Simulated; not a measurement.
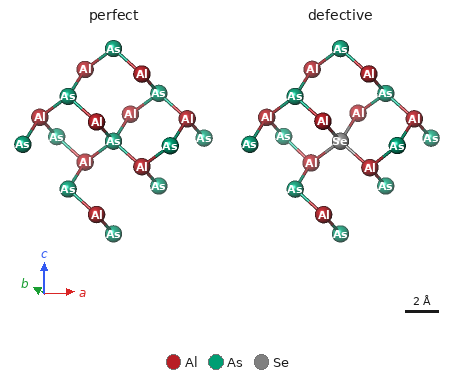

Left: perfect AlAs. Right: the same region with one point defect, after relaxing the atoms in a supercell of 32 sites. Style: ball-and-stick. Shown: the atoms within 6.0 Å of one point, in a slice 4.2 Å thick across the line of sight, slightly off an axis.

These are results of DFT PBE, scalar-relativistic, plane waves, PAW, not measurements. (plane-wave cutoff 420 eV; k-point mesh 2 × 2 × 2; occupations gaussian; smearing width 0.01 eV; mesh shifted by (0.5, 0.5, 0.5); no spin polarisation) The cell is small and the k-mesh coarse, so the numbers are rough. A uniform background neutralises the charged cell. The axes drawn are those of the host's conventional cell.

### What kind of defect was made?

An arsenic atom is replaced by selenium.

The charge state of the cell is +1.

### How does the lattice respond?

In the host the As atom has 4 Al at 2.48 Å; the Se atom ends with 4 Al at 2.57 Å. Of the host's atoms, an aluminium atom moves furthest from its site, by 0.09 Å.

Wall times with 32 atoms in the input, where recorded: PBE single point, 13 s on 4 threads of Arm Neoverse V1; PBE relaxation, 76 s on 4 threads of Arm Neoverse V2. The times give a sense of scale, and aren't a controlled comparison. The machines were shared, so the times are rough. The program was a development build.
